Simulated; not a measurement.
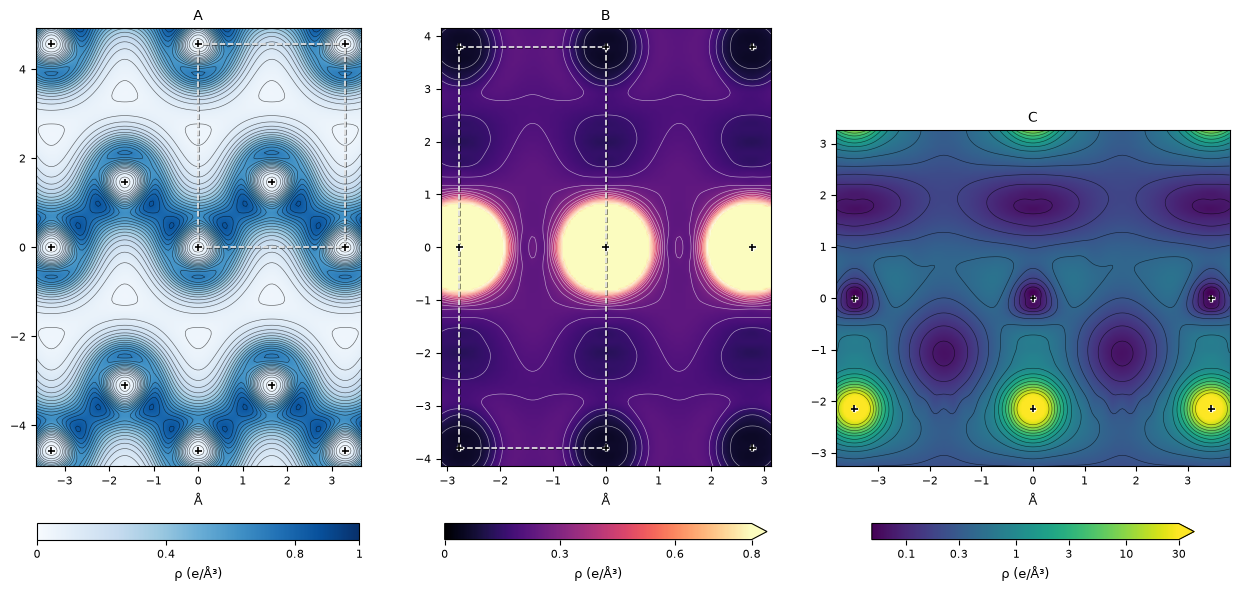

The valence pseudo-density of 3 systems, each on a plane through atoms (crosses mark nuclei in the plane).

Computed with DFT r2SCAN, scalar-relativistic, plane waves, PAW.

System 1: P, the (010) plane of the conventional cell. Space group Pmna; a structure from a database of computed crystals, not necessarily the ambient phase; changed on purpose from its base cell (uniaxial strain along c, a, b and atoms relaxed: -1.5 %).

```
P
1.0
     3.29910    0.00000    0.00000
     0.00000   34.98938    0.00000
     0.00000    0.00000    4.56659
P
4
Cartesian
  0.0000 33.9435 2.6916
  0.0000 1.0458 1.8750
  1.6496 1.0458 0.4083
  1.6496 33.9435 4.1583
```

System 2: SiGe, the (010) plane of the conventional cell. Space group P6₃mc; a cell that goes back to a database of computed crystals (as listed there, or changed since), not necessarily the ambient phase; computed pressure about 60 GPa in this cell.

```
CELL_PARAMETERS angstrom
3.46158 0.00000 0.00000
-1.73079 2.99781 0.00000
0.00000 0.00000 5.81959
ATOMIC_POSITIONS crystal
Si 0.66667 0.33333 0.87173
Si 0.33333 0.66667 0.37173
Ge 0.66667 0.33333 0.50327
Ge 0.33333 0.66667 0.00327
```

System 3: Al3Cu, the (010) plane of the conventional cell. Space group P4/mmm; a cell that goes back to a database of computed crystals (as listed there, or changed since), not necessarily the ambient phase; computed without spin polarisation.

> Which map belongs to which system?

Panel A is system 1, P: the plane holds P. P–P (2.21 Å): the density is about 0.79 e/Å³ at the midpoint. Panel B is system 3, Al3Cu: the plane holds Al and Cu. Al–Al (2.77 Å): ρ at the midpoint is about 0.22 e/Å³. Panel C is system 2, SiGe: the plane holds Si and Ge. Si–Ge (2.14 Å): ρ at the midpoint is about 0.77 e/Å³.

Timing: 3 timed runs behind this (inputs of 4 atoms) took 41 s to 5.4 min of wall time each, on one thread of AMD EPYC 9R45 (Zen 5) or Intel Xeon at 2.5 GHz (Skylake/Cascade Lake). Launch command: `dft run input.yaml --threads 1 --pin off --max-ram 2560MiB --backend cpu --events-out ev --progress --plain --runs-dir out`. The hosts were shared, so the times are rough. The program was a development build.
